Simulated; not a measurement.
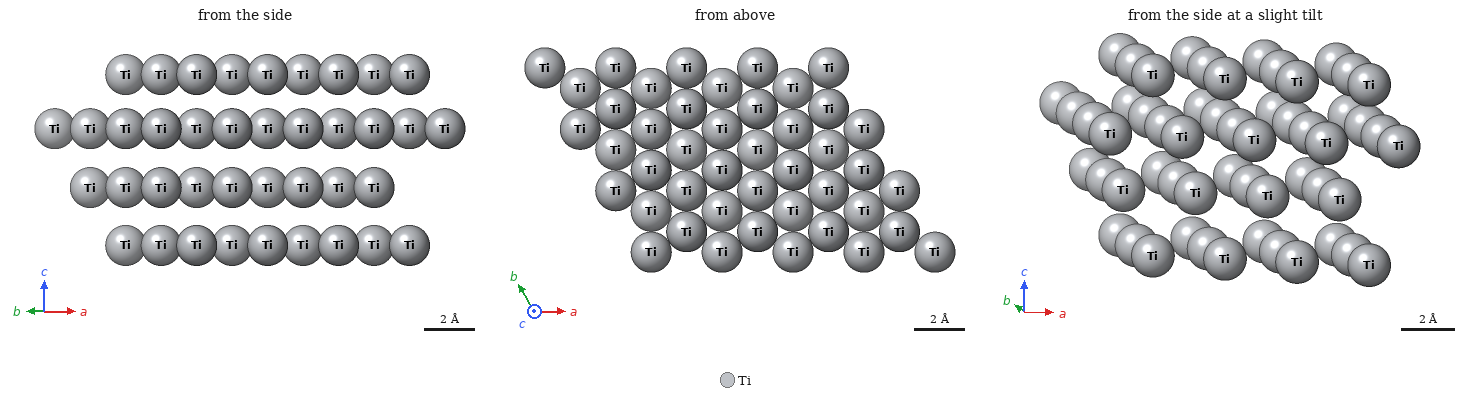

A spheres-only picture of a periodic slab, seen from the side, from above and from the side at a slight tilt. The surface normal points up in side views; the vacuum is left out. 4×3 cells are drawn in the plane, with atoms at the edges repeated.

The cell holds 4 Ti. The slab was cut from bulk Ti (Fm-3m).

**How thick is it?**

About 7 Å from the lowest to the highest atom.

**Go down through the slab and list the planes.**

Four planes: Ti / Ti / Ti / Ti.

**Index the surface.**

(1 1 1).

The calculation used DFT PBEsol, scalar-relativistic, plane waves, PAW, with a basis cut at 420 eV, a 12×12×1 k-point mesh, Gaussian smearing of 0.1 eV, no spin polarisation.

**What work functions does the calculation give?**

4.63 eV at the top and 4.70 eV at the bottom.

Origin of the cell: a structure as deposited in the Crystallography Open Database, from which, or from its relaxed cell, a slab was cut. The atoms were relaxed in a fixed cell with the program, DFT PBEsol, scalar-relativistic, plane waves, PAW, but for two held in place.

Time and hardware: a run of the PBEsol relaxation behind this (4 atoms in its input) took 99 s on one thread of Intel Xeon at 2.5 GHz (Skylake/Cascade Lake), with a peak memory of 0.43 GiB. The host was shared with other jobs. The program was a development build.
